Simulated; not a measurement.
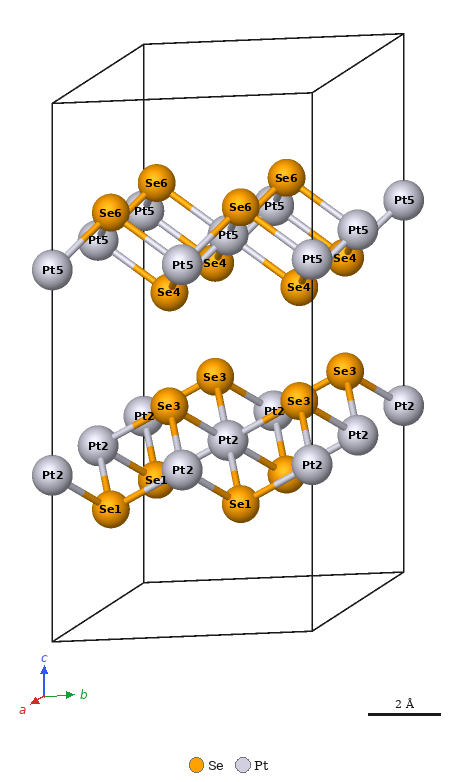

**Figure 1.** The input geometry (ball-and-stick view of the 2 × 2 repeat of the cell, with the vacuum cut short, seen slightly off an axis; atoms are numbered from 1 in the order of the input). An atom can appear more than once, as a periodic image. Near neighbours in the periodic cell (some may lie outside the picture): Se has 3 Pt at 2.52 Å; Pt has 6 Se at 2.52 Å.

## Geometry relaxation, with input and output: PtSe2 (part 1 of 2)

The run: geometry relaxation of PtSe2 (slab, 6 atoms in the cell). Method and program: DFT PBE+D3(BJ), scalar-relativistic, plane waves, PAW, no spin polarisation.

The structure derives from an entry of the Crystallography Open Database. The input holds or restrains some coordinates. It belongs to a series of runs on one base structure; here: bilayer, upper layer turned by 180 degrees and shifted by (0, 0). Figures and captions count atoms from 1; the log counts them from 0 in places.

**Input file**
```yaml
crystal:
  lattice:
    - [3.7068661496, 0.0, 0.0]
    - [-1.8534330748, 3.210240254, 0.0]
    - [0.0, 0.0, 43.197713335]
  atoms:
    - { symbol: Se, position: [0.6666666667, 0.3333333333, 0.4004709277] }
    - { symbol: Pt, position: [0.0, 0.0, 0.4311372307] }
    - { symbol: Se, position: [0.3333333333, 0.6666666667, 0.4618035337] }
    - { symbol: Se, position: [0.3333333333, 0.6666666667, 0.5381964663] }
    - { symbol: Pt, position: [0.0, 0.0, 0.5688627693] }
    - { symbol: Se, position: [0.6666666667, 0.3333333333, 0.5995290723] }
  periodic: [true, true, false]
basis:
  ecutwfc: 420
kpoints:
  mp_grid: { grid: [12, 12, 1] }
  band_path:
    path:
      - [0, 0, 0]
      - [0.5, 0, 0]
      - [0.3333333333333, 0.3333333333333, 0]
      - [0, 0, 0]
    npoints: 8
hamiltonian:
  xc: pbe
  dispersion: d3bj
scf:
  occupations: { method: gaussian, width: 0.02 }
output:
  forces: true
  stress: true
  eigenvalues: true
  write_density: true
  write_potential: true
  elf: true
  volumetric_format: npy
relax:
  adjacent_minimum: "off"
  f_tol: 0.01
  max_steps: 50
  constraints: [{ sites: [0, 3], fix: xy }]
```

Hardware: 2 threads of Arm Neoverse N1, 24 GiB of memory available, shared host.

Launched with:
```bash
dft run input.yaml --threads 2 --pin off --max-ram 5120MiB --backend cpu --events-out ev --progress --plain --runs-dir out
```

**Log**
```
Warning: crystal.symmetry: narrowed to the stabiliser of the relax constraints — unitary ops 12 → 6; lowered at sites 0, 2, 3, 5 (the operations that carried what is held of a site onto what its image site leaves free; the constrained walk keeps no symmetry that its constraints do not admit)
Warning: output.stress: scf.convergence.dr2_threshold = 1e-7 eV (the SCF's general default) is looser than the 6e-10 eV advised for a printed stress (1e-10 eV for each atom of the cell: 6). What an SCF threshold leaves in a stress goes as its square root, and in the free energy as the threshold itself, and one threshold admits the most on a small cell: of the crystals measured, under no hybrid functional and no lock of the moments, on runs that ended without the residual-converged pass, on stresses that held no estimate of that error, the worst erred by over 100 MPa in a component at 1e-7 eV an atom and by under 5 at 1e-10. Every solve of this run answers to scf.convergence.dr2_threshold, and the tensor of one is reported: a single SCF on the reported geometry and on this run's grids (its basis.xc_grid and basis.ecutrho_ratio typed), with scf.convergence.dr2_threshold at 6e-10 eV or tighter, prints it and tightens no other solve. Else set scf.convergence.dr2_threshold to 6e-10 eV or tighter. The threshold is an SCF's pass mark: one that does not reach it within its budget of iterations ends unconverged, or closes short of it on a stop that the run arms, and scf.convergence.dr2_threshold's page says what that costs each kind of run
Engine: dft, aarch64-unknown-linux-gnu
Pseudopotentials: kind: paw
Pseudopotential: Se, paw, valence charge 16, recommended cutoff 420 eV (normal), Se.paw
Pseudopotential: Pt, paw, valence charge 18, recommended cutoff 420 eV (normal), Pt.paw
Functional definition: PBE
  parameter kappa = 0.804
  parameter beta = 0.06672455060314922
  exchange = pbe_x(kappa = kappa, mu = beta*pi^2/3)
  correlation = pbe_c(beta = beta)
Crystal: 6 atoms, lattice volume = 514.050 Å³
Basis set: ecut = 420 eV, 10081 PW (Γ), exchange–correlation on 50×50×600 points (8 copies of the dense FFT grid, shifted against one another)
Bands: 60, of which v1, the nominal top of the filled ones, is band 50 counted from 1 (49 counted from 0)
Symmetry: 6 space group operations
k-points: 19 of 144 (time reversal used)
Non-local potential: Se, projectors of the file, l = 0: 2, l = 1: 2, l = 2: 3, l = 3: 1
Non-local potential: Pt, projectors of the file, l = 0: 3, l = 1: 2, l = 2: 2, l = 3: 1
PAW form: soft (Blöchl's): semilocal exchange-correlation on the pseudo side does not see the compensation charge
PAW one-centre angular grid: Se, 590 points (default); XC on 64 Gauss nodes
PAW one-centre angular grid: Pt, 590 points (default); XC on 64 Gauss nodes
Initial density: superposition of atomic densities (neutral atoms: chi_scale 0, normalization atom), corrected by the library's trained network
Initial wavefunctions: pseudopotential atomic-orbital guess
Functional: x = pbe(κ = 0.804, μ = 0.2195149727645171), c = pbe(β = 0.06672455060314922)
SCF iter   1: F=—  HF=-46926.689452 eV  |F-HF|=—  |Δ(HF+E_count)|=         —  Δρ=1.52e-3  dr2=2.71e-2  ethr=1.77e-3  ⟨swp⟩=13.8  Hψ=6248  notcnv=0  defer=3
preconditioner: auto → Resta (q_TF=auto, 2.077 Å⁻¹)  ε∞=2.3  [insulator: Δε(μ)=0.629 eV  Ē_g=9.478 eV  σ=0.020 eV  W_gap=1.00  n_scr=82 (ndim 8)  ℏωp=10.9 eV  f_vac=0.724  D(μ)=0.00/eV (n_scr^D=0)  ε∞_Penn≈2.3  vacuum switching on, ρ_ref=6.5e-3 e/Å³]
SCF iter   2: F=—  HF=-46926.681723 eV  |F-HF|=—  |Δ(HF+E_count)|=   7.73e-3  Δρ=1.44e-3  dr2=7.71e-2  ethr=2.71e-5  ⟨swp⟩=4.0  Hψ=2865  notcnv=0  defer=114
SCF iter   3: F=—  HF=-46926.676294 eV  |F-HF|=—  |Δ(HF+E_count)|=   5.43e-3  Δρ=5.66e-4  dr2=7.17e-3  ethr=2.71e-5  ⟨swp⟩=2.8  Hψ=1481  notcnv=0  defer=114
SCF iter   4: F=—  HF=-46926.676516 eV  |F-HF|=—  |Δ(HF+E_count)|=   2.22e-4  Δρ=4.71e-4  dr2=1.66e-3  ethr=7.17e-6  ⟨swp⟩=2.9  Hψ=1618  notcnv=0  defer=114
SCF iter   5: F=—  HF=-46926.676347 eV  |F-HF|=—  |Δ(HF+E_count)|=   1.69e-4  Δρ=8.93e-5  dr2=5.17e-5  ethr=1.66e-6  ⟨swp⟩=3.0  Hψ=1635  notcnv=0  defer=114
SCF iter   6: F=—  HF=-46926.676383 eV  |F-HF|=—  |Δ(HF+E_count)|=   3.55e-5  Δρ=4.62e-5  dr2=1.09e-4  ethr=5.17e-8  ⟨swp⟩=4.0  Hψ=2678  notcnv=0  defer=114
SCF iter   7: F=—  HF=-46926.676385 eV  |F-HF|=—  |Δ(HF+E_count)|=   2.75e-6  Δρ=3.67e-5  dr2=7.94e-5  ethr=5.17e-8  ⟨swp⟩=2.6  Hψ=1407  notcnv=0  defer=114
SCF iter   8: F=—  HF=-46926.676384 eV  |F-HF|=—  |Δ(HF+E_count)|=   1.06e-6  Δρ=1.63e-5  dr2=1.23e-5  ethr=5.17e-8  ⟨swp⟩=2.1  Hψ=1266  notcnv=0  defer=114
iter 9 did not close the SCF: its close was put off until two iterations running show no level that it waits for move by more than its bar (scf_convergence_deferred on its scf_iter line)
SCF iter   9: F=-46926.676384 eV  HF=-46926.676385 eV  |F-HF|=1.13e-6  |Δ(HF+E_count)|=   6.49e-7  Δρ=5.28e-6  dr2=1.44e-6  ethr=2.50e-9  ⟨swp⟩=27.6  Hψ=12383  notcnv=0
iter 10 did not close the SCF: its close was put off until two iterations running show no level that it waits for move by more than its bar (scf_convergence_deferred on its scf_iter line)
SCF iter  10: F=-46926.676385 eV  HF=-46926.676385 eV  |F-HF|=1.88e-9  |Δ(HF+E_count)|=   1.43e-7  Δρ=1.00e-6  dr2=2.26e-8  ethr=1.44e-9  ⟨swp⟩=14.9  Hψ=9674  notcnv=0
SCF iter  11: F=-46926.676385 eV  HF=-46926.676385 eV  |F-HF|=5.82e-10  |Δ(HF+E_count)|=   1.52e-8  Δρ=4.93e-7  dr2=3.10e-9  ethr=2.26e-11  ⟨swp⟩=10.6  Hψ=7874  notcnv=0
SCF 1 converged in 11 iterations: F = -46926.676385 eV  dr2 = 3.10e-9
  greatest PAW one-centre occupation: 1.000 electrons in one spin orbital (limit 2), on the Pt atom at site 1 (counted from 0), in its partial waves of l = 0
relax step   1: F+E_penalty+E_count = -46926.67638510 eV  Δ(F+E_penalty+E_count) = +0.000e0 eV  max|allowed force component| = 2.016e-1 eV/Å  Δτ_max = 0.0000 Å  (11 SCF iters, dr2 threshold 2.50e-6 eV, accepted)
Initial density: handed on by an earlier stage of this run
Initial wavefunctions: those handed on with the density
iter 1 solved again at ethr=3.31e-4 eV; its pass at ethr=3.10e-3 eV (dr2=3.31e-1 eV) is discarded
SCF iter   1: F=—  HF=-46926.706584 eV  |F-HF|=—  |Δ(HF+E_count)|=         —  Δρ=1.67e-2  dr2=3.31e-1  ethr=3.31e-4  ⟨swp⟩=2.0  Hψ=4975  notcnv=0  defer=113
preconditioner: auto → Resta (q_TF=auto, 2.077 Å⁻¹)  ε∞=2.3  [insulator: Δε(μ)=0.987 eV  Ē_g=9.526 eV  σ=0.020 eV  W_gap=1.00  n_scr=82 (ndim 8)  ℏωp=10.9 eV  f_vac=0.724  D(μ)=0.00/eV (n_scr^D=0)  ε∞_Penn≈2.3  vacuum switching on, ρ_ref=6.6e-3 e/Å³]
SCF iter   2: F=—  HF=-46926.694739 eV  |F-HF|=—  |Δ(HF+E_count)|=   1.18e-2  Δρ=8.41e-3  dr2=8.92e-2  ethr=3.31e-4  ⟨swp⟩=3.0  Hψ=1535  notcnv=0  defer=113
SCF iter   3: F=—  HF=-46926.711581 eV  |F-HF|=—  |Δ(HF+E_count)|=   1.68e-2  Δρ=3.98e-3  dr2=1.13e-1  ethr=8.92e-5  ⟨swp⟩=3.1  Hψ=1941  notcnv=0  defer=114
SCF iter   4: F=—  HF=-46926.698684 eV  |F-HF|=—  |Δ(HF+E_count)|=   1.29e-2  Δρ=9.43e-4  dr2=2.12e-2  ethr=8.92e-5  ⟨swp⟩=3.0  Hψ=1879  notcnv=0  defer=114
SCF iter   5: F=—  HF=-46926.696912 eV  |F-HF|=—  |Δ(HF+E_count)|=   1.77e-3  Δρ=3.84e-4  dr2=2.70e-3  ethr=2.12e-5  ⟨swp⟩=2.9  Hψ=1739  notcnv=0  defer=114
SCF iter   6: F=—  HF=-46926.696787 eV  |F-HF|=—  |Δ(HF+E_count)|=   1.25e-4  Δρ=1.54e-4  dr2=1.15e-4  ethr=2.70e-6  ⟨swp⟩=2.9  Hψ=1556  notcnv=0  defer=114
SCF iter   7: F=—  HF=-46926.696712 eV  |F-HF|=—  |Δ(HF+E_count)|=   7.52e-5  Δρ=4.11e-5  dr2=5.19e-5  ethr=1.15e-7  ⟨swp⟩=3.1  Hψ=1825  notcnv=0  defer=114
SCF iter   8: F=—  HF=-46926.696713 eV  |F-HF|=—  |Δ(HF+E_count)|=   8.89e-7  Δρ=1.58e-5  dr2=1.07e-5  ethr=5.19e-8  ⟨swp⟩=2.8  Hψ=1469  notcnv=0  defer=114
SCF iter   9: F=—  HF=-46926.696712 eV  |F-HF|=—  |Δ(HF+E_count)|=   1.97e-7  Δρ=1.29e-5  dr2=7.70e-6  ethr=2.54e-9  ⟨swp⟩=29.3  Hψ=13904  notcnv=0
SCF iter  10: F=-46926.696712 eV  HF=-46926.696712 eV  |F-HF|=1.07e-7  |Δ(HF+E_count)|=   2.78e-7  Δρ=3.40e-6  dr2=2.20e-7  ethr=2.54e-9  ⟨swp⟩=16.6  Hψ=10463  notcnv=0
SCF 2 converged in 10 iterations: F = -46926.696712 eV  dr2 = 2.20e-7
relax step   2: F+E_penalty+E_count = -46926.69671193 eV  Δ(F+E_penalty+E_count) = -2.033e-2 eV  max|allowed force component| = 2.170e-1 eV/Å  Δτ_max = 0.1952 Å  (10 SCF iters, dr2 threshold 2.54e-6 eV, accepted)
SCF iter   1: F=—  HF=-46926.697869 eV  |F-HF|=—  |Δ(HF+E_count)|=         —  Δρ=9.50e-4  dr2=2.59e-3  ethr=5.04e-5  ⟨swp⟩=4.4  Hψ=2203  notcnv=0  defer=114
preconditioner: auto → Resta (q_TF=auto, 2.077 Å⁻¹)  ε∞=2.3  [insulator: Δε(μ)=0.925 eV  Ē_g=9.449 eV  σ=0.020 eV  W_gap=1.00  n_scr=82 (ndim 8)  ℏωp=10.9 eV  f_vac=0.720  D(μ)=0.00/eV (n_scr^D=0)  ε∞_Penn≈2.3  vacuum switching on, ρ_ref=6.5e-3 e/Å³]
SCF iter   2: F=—  HF=-46926.697339 eV  |F-HF|=—  |Δ(HF+E_count)|=   5.31e-4  Δρ=5.08e-4  dr2=1.02e-3  ethr=2.59e-6  ⟨swp⟩=3.6  Hψ=2410  notcnv=0  defer=114
SCF iter   3: F=—  HF=-46926.697452 eV  |F-HF|=—  |Δ(HF+E_count)|=   1.13e-4  Δρ=3.16e-4  dr2=2.14e-3  ethr=1.02e-6  ⟨swp⟩=2.6  Hψ=1573  notcnv=0  defer=114
SCF iter   4: F=—  HF=-46926.697341 eV  |F-HF|=—  |Δ(HF+E_count)|=   1.11e-4  Δρ=1.54e-4  dr2=7.40e-4  ethr=1.02e-6  ⟨swp⟩=2.9  Hψ=1508  notcnv=0  defer=114
SCF iter   5: F=—  HF=-46926.697286 eV  |F-HF|=—  |Δ(HF+E_count)|=   5.46e-5  Δρ=5.08e-5  dr2=1.66e-5  ethr=7.40e-7  ⟨swp⟩=2.2  Hψ=1333  notcnv=0  defer=114
SCF iter   6: F=—  HF=-46926.697289 eV  |F-HF|=—  |Δ(HF+E_count)|=   2.68e-6  Δρ=1.82e-5  dr2=8.10e-6  ethr=1.66e-8  ⟨swp⟩=3.5  Hψ=2053  notcnv=0  defer=114
SCF iter   7: F=—  HF=-46926.697289 eV  |F-HF|=—  |Δ(HF+E_count)|=   2.57e-7  Δρ=1.32e-5  dr2=6.24e-6  ethr=8.10e-9  ⟨swp⟩=2.9  Hψ=1468  notcnv=0  defer=114
iter 8 did not close the SCF: its close was put off until two iterations running show no level that it waits for move by more than its bar (scf_convergence_deferred on its scf_iter line)
SCF iter   8: F=-46926.697288 eV  HF=-46926.697289 eV  |F-HF|=7.26e-7  |Δ(HF+E_count)|=   2.06e-7  Δρ=5.80e-6  dr2=9.43e-7  ethr=2.94e-9  ⟨swp⟩=26.3  Hψ=12474  notcnv=0
iter 9 did not close the SCF: its close was put off until two iterations running show no level that it waits for move by more than its bar (scf_convergence_deferred on its scf_iter line)
SCF iter   9: F=-46926.697289 eV  HF=-46926.697289 eV  |F-HF|=5.17e-8  |Δ(HF+E_count)|=   4.48e-8  Δρ=1.92e-6  dr2=9.14e-8  ethr=9.43e-10  ⟨swp⟩=14.0  Hψ=9351  notcnv=0
SCF iter  10: F=-46926.697289 eV  HF=-46926.697289 eV  |F-HF|=5.24e-10  |Δ(HF+E_count)|=   1.89e-8  Δρ=4.35e-7  dr2=2.14e-9  ethr=9.14e-11  ⟨swp⟩=11.8  Hψ=8059  notcnv=0
SCF 3 converged in 10 iterations: F = -46926.697289 eV  dr2 = 2.14e-9
  greatest PAW one-centre occupation: 1.000 electrons in one spin orbital (limit 2), on the Pt atom at site 4 (counted from 0), in its partial waves of l = 0
relax step   3: F+E_penalty+E_count = -46926.69728884 eV  Δ(F+E_penalty+E_count) = -5.769e-4 eV  max|allowed force component| = 1.603e-1 eV/Å  Δτ_max = 0.0298 Å  (10 SCF iters, dr2 threshold 2.94e-6 eV, accepted)
SCF iter   1: F=—  HF=-46926.702810 eV  |F-HF|=—  |Δ(HF+E_count)|=         —  Δρ=2.58e-3  dr2=7.33e-3  ethr=3.82e-5  ⟨swp⟩=4.7  Hψ=2607  notcnv=0  defer=114
preconditioner: auto → Resta (q_TF=auto, 2.077 Å⁻¹)  ε∞=2.3  [insulator: Δε(μ)=0.913 eV  Ē_g=9.495 eV  σ=0.020 eV  W_gap=1.00  n_scr=82 (ndim 8)  ℏωp=10.9 eV  f_vac=0.722  D(μ)=0.00/eV (n_scr^D=0)  ε∞_Penn≈2.3  vacuum switching on, ρ_ref=6.5e-3 e/Å³]
SCF iter   2: F=—  HF=-46926.702243 eV  |F-HF|=—  |Δ(HF+E_count)|=   5.68e-4  Δρ=1.33e-3  dr2=2.04e-3  ethr=7.33e-6  ⟨swp⟩=2.6  Hψ=1897  notcnv=0  defer=114
SCF iter   3: F=—  HF=-46926.703148 eV  |F-HF|=—  |Δ(HF+E_count)|=   9.06e-4  Δρ=5.84e-4  dr2=9.17e-3  ethr=2.04e-6  ⟨swp⟩=3.1  Hψ=1877  notcnv=0  defer=114  recentre
SCF iter   4: F=—  HF=-46926.702325 eV  |F-HF|=—  |Δ(HF+E_count)|=   8.23e-4  Δρ=1.74e-4  dr2=5.37e-4  ethr=2.04e-6  ⟨swp⟩=3.0  Hψ=1810  notcnv=0  defer=114
SCF iter   5: F=—  HF=-46926.702282 eV  |F-HF|=—  |Δ(HF+E_count)|=   4.35e-5  Δρ=6.60e-5  dr2=3.66e-5  ethr=5.37e-7  ⟨swp⟩=3.0  Hψ=1525  notcnv=0  defer=114
SCF iter   6: F=-46926.702280 eV  HF=-46926.702280 eV  |F-HF|=4.49e-7  |Δ(HF+E_count)|=   1.81e-6  Δρ=2.14e-5  dr2=2.63e-6  ethr=1.40e-8  ⟨swp⟩=28.8  Hψ=14583  notcnv=0
SCF 4 converged in 6 iterations: F = -46926.702280 eV  dr2 = 2.63e-6
relax step   4: F+E_penalty+E_count = -46926.70227964 eV  Δ(F+E_penalty+E_count) = -4.991e-3 eV  max|allowed force component| = 7.378e-3 eV/Å  Δτ_max = 0.0379 Å  (6 SCF iters, dr2 threshold 1.40e-5 eV, accepted)
iter 1 solved again at ethr=2.65e-9 eV; its pass at ethr=3.10e-3 eV (dr2=2.65e-6 eV) is discarded
SCF iter   1: F=—  HF=-46926.702292 eV  |F-HF|=—  |Δ(HF+E_count)|=         —  Δρ=2.14e-5  dr2=2.65e-6  ethr=2.65e-9  ⟨swp⟩=1.0  Hψ=2774  notcnv=0
preconditioner: auto → Resta (q_TF=auto, 2.077 Å⁻¹)  ε∞=2.3  [insulator: Δε(μ)=0.910 eV  Ē_g=9.494 eV  σ=0.020 eV  W_gap=1.00  n_scr=82 (ndim 8)  ℏωp=10.9 eV  f_vac=0.722  D(μ)=0.00/eV (n_scr^D=0)  ε∞_Penn≈2.3  vacuum switching on, ρ_ref=6.5e-3 e/Å³]
SCF iter   2: F=—  HF=-46926.702281 eV  |F-HF|=—  |Δ(HF+E_count)|=   1.15e-5  Δρ=1.43e-5  dr2=4.80e-6  ethr=2.65e-9  ⟨swp⟩=2.0  Hψ=1316  notcnv=0
SCF iter   3: F=—  HF=-46926.702281 eV  |F-HF|=—  |Δ(HF+E_count)|=   9.65e-8  Δρ=1.21e-5  dr2=4.35e-6  ethr=2.65e-9  ⟨swp⟩=3.0  Hψ=1453  notcnv=0
iter 4 did not close the SCF: its close was put off until two iterations running show no level that it waits for move by more than its bar (scf_convergence_deferred on its scf_iter line)
SCF iter   4: F=-46926.702281 eV  HF=-46926.702281 eV  |F-HF|=2.04e-8  |Δ(HF+E_count)|=   9.33e-8  Δρ=2.21e-6  dr2=4.56e-8  ethr=1.00e-10  ⟨swp⟩=18.5  Hψ=11733  notcnv=0
SCF iter   5: F=—  HF=-46926.702281 eV  |F-HF|=—  |Δ(HF+E_count)|=   4.57e-8  Δρ=1.95e-6  dr2=1.96e-7  ethr=4.56e-11  ⟨swp⟩=2.0  Hψ=1376  notcnv=0  recentre
SCF iter   6: F=-46926.702281 eV  HF=-46926.702281 eV  |F-HF|=1.52e-9  |Δ(HF+E_count)|=   5.07e-9  Δρ=6.81e-7  dr2=3.77e-9  ethr=4.56e-11  ⟨swp⟩=12.5  Hψ=8273  notcnv=0
SCF 5 converged in 6 iterations: F = -46926.702281 eV  dr2 = 3.77e-9
relax step   5: F+E_penalty+E_count = -46926.70228069 eV  Δ(F+E_penalty+E_count) = -1.048e-6 eV  max|allowed force component| = 7.422e-3 eV/Å  Δτ_max = 0.0000 Å  (6 SCF iters, accepted)
```

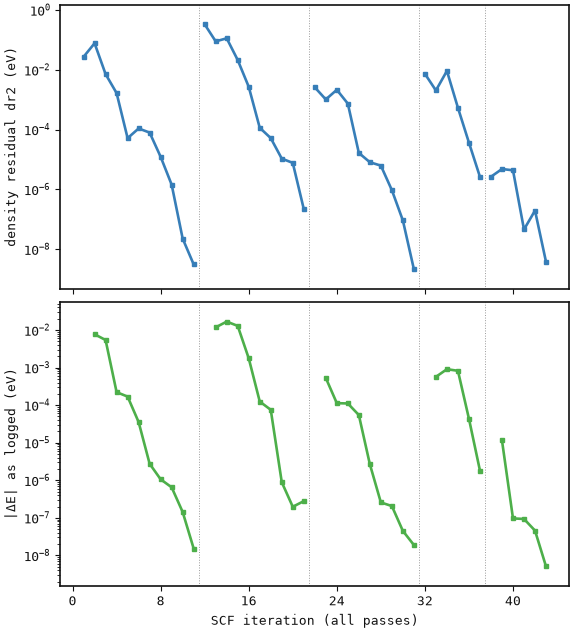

**Figure 2.** Convergence of the self-consistent field: density residual dr2 and size of the energy change against the SCF iteration. The dotted lines part the SCF passes of the relaxation: geometry steps, rejected trials and re-solves on a re-selected basis. The 5 passes take 6 to 11 iterations each, 43 in all.

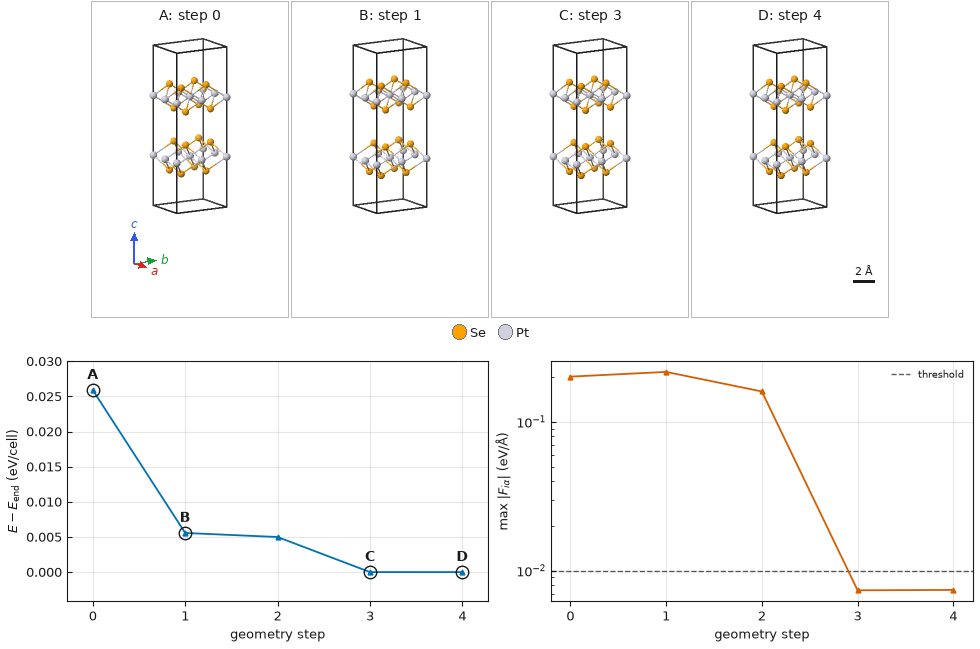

**Figure 3.** Frames of the restrained relaxation (ball-and-stick view of the 2 × 2 repeat of the cell, with the vacuum cut short, seen slightly off an axis) above the curves, on which the letters mark them (the first geometry is step 0 here and step 1 in the log).

Cost: the PBE+D3(BJ) relaxation behind this (6 atoms in its input) took 7.3 min of wall time on 2 threads of Arm Neoverse N1. The machine was shared, so the time is rough. The program was a development build.
